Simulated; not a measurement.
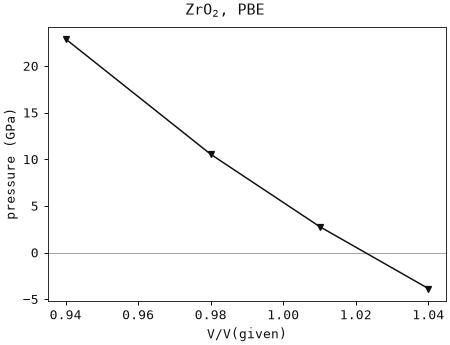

Plotted: pressure against V/V(given) for ZrO₂, space group P4_2/nmc (No. 137).

The given structure:
```xyz
6
Lattice="3.5961 0.0000 0.0000 0.0000 3.5961 0.0000 0.0000 0.0000 5.1770" Properties=species:S:1:pos:R:3 pbc="T T T"
Zr    0.0000    0.0000    0.0000
Zr    1.7980    1.7980    2.5885
O     0.0000    1.7980    1.0509
O     0.0000    1.7980    3.6394
O     1.7980    0.0000    1.5376
O     1.7980    0.0000    4.1261
```

Computed with an electronic-structure code: periodic Kohn-Sham DFT of a crystal at fixed atoms, scaled to the stated factor times the given cell; pressure positive in compression. Level: PBE.

| setting | value |
| --- | --- |
| method | all-electron PAW |
| relativity | scalar |
| k mesh | 6×6×4 |
| occupations | Fermi–Dirac |
| smearing width | 0.01 eV |
| nucleus | Gaussian |

V(given) is 11.16 Å³/atom.

From this curve and the settings, what does the calculation give for the largest field gradient Vzz at the same points?

The largest field gradient Vzz falls from 5.115 1e21 V/m² at V/V(given) 0.94 to 4.642 1e21 V/m² at 1.04.

```json
{"V/V(given)": "0.94", "largest field gradient Vzz (1e21 V/m²)": "5.115"}
{"V/V(given)": "0.98", "largest field gradient Vzz (1e21 V/m²)": "4.916"}
{"V/V(given)": "1.01", "largest field gradient Vzz (1e21 V/m²)": "4.776"}
{"V/V(given)": "1.04", "largest field gradient Vzz (1e21 V/m²)": "4.642"}
```

Note: the atomic fractions, and in a volume scan the shape, are frozen while scaling, which makes layered, chain and framework solids too stiff.

Time and hardware: 4 timed runs behind this (inputs of 6 atoms) needed 8.3 to 8.6 s of wall time each, on 2 threads of Arm Neoverse V1. Launch command: `dft run input.yaml --threads 2 --pin off --max-ram 6144MiB --backend cpu --events-out ev --progress --plain --runs-dir out`. The hosts were shared with other jobs. The program was a development build.
